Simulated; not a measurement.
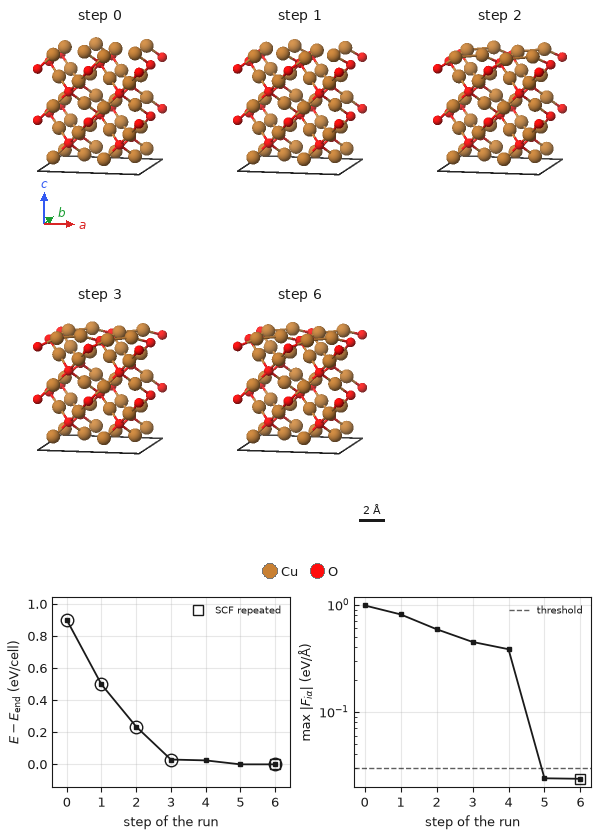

Frames of a constrained relaxation of a slab of composition Cu5O2 (cut from the Pn-3m phase), marked on the history of the run. The picture is a ball-and-stick view of the 2 × 2 repeat of the cell, outlined in the plane, without the vacuum, seen slightly off an axis.

Case: clean slab, lower half held. The slab is the (1 0 0) face of Cu2O. 6 atoms are held fixed.

The calculation used an electronic-structure code, DFT PBEsol, scalar-relativistic, plane waves, PAW. (plane-wave cutoff 420 eV; k-point mesh 7 × 7 × 1; occupations gaussian; smearing width 0.05 eV; no spin polarisation; dipole correction; atoms relaxed in a fixed cell; force threshold 0.03 eV/Å; at most 70 steps)

Question: Describe the path.

Answer: Over 5 accepted moves (6 points after the start) the energy falls by 0.901 eV per cell of the calculation. Largest force component left free by the constraints: 0.98 eV/Å at the start, 0.024 eV/Å at the end. 1 step only repeated the SCF at the same geometry. The largest moves, 0.55 Å, are those of Cu atoms. By element the largest moves are Cu 0.55 Å, O 0.12 Å. The lattice vectors keep their values. Among the contacts that change: Cu–Cu 2.986 → 2.342 Å, Cu–Cu 2.986 → 2.488 Å, Cu–O 1.828 → 1.888 Å, Cu–O 1.828 → 1.853 Å. Bond angles that change, for instance: Cu–O–Cu 109.5° → 149.8°, Cu–O–Cu 109.5° → 99.0°, Cu–O–Cu 109.5° → 106.3°. From step 0 to 1: Cu atoms move most (0.19 Å), energy −0.403 eV per cell of the calculation. From step 1 to 2: Cu atoms move most (0.14 Å), energy −0.263 eV per cell of the calculation. From step 2 to 3: Cu atoms move most (0.19 Å), energy −0.205 eV per cell of the calculation. From step 3 to 6: Cu atoms move most (0.06 Å), energy −30.0 meV per cell of the calculation.

```tsv
step	E − E(0), meV/atom	largest force component, eV/Å	note
0	0.00	0.9847	
1	-28.77	0.8121	
2	-47.59	0.5904	
3	-62.24	0.4491	
4	-62.62	0.3840	
5	-64.39	0.0239	
6	-64.39	0.0237	same geometry, SCF repeated
```

Run time: a run of the PBEsol relaxation behind this (14 atoms in its input) took 4.7 min (wall time) on 4 threads of Arm Neoverse V2, with a peak memory of 1.8 GiB. Command: `dft run input.yaml --threads 4 --pin off --max-ram 10240MiB --backend cpu --events-out ev --progress --plain --runs-dir out`. The host was shared, and the program was a development build.
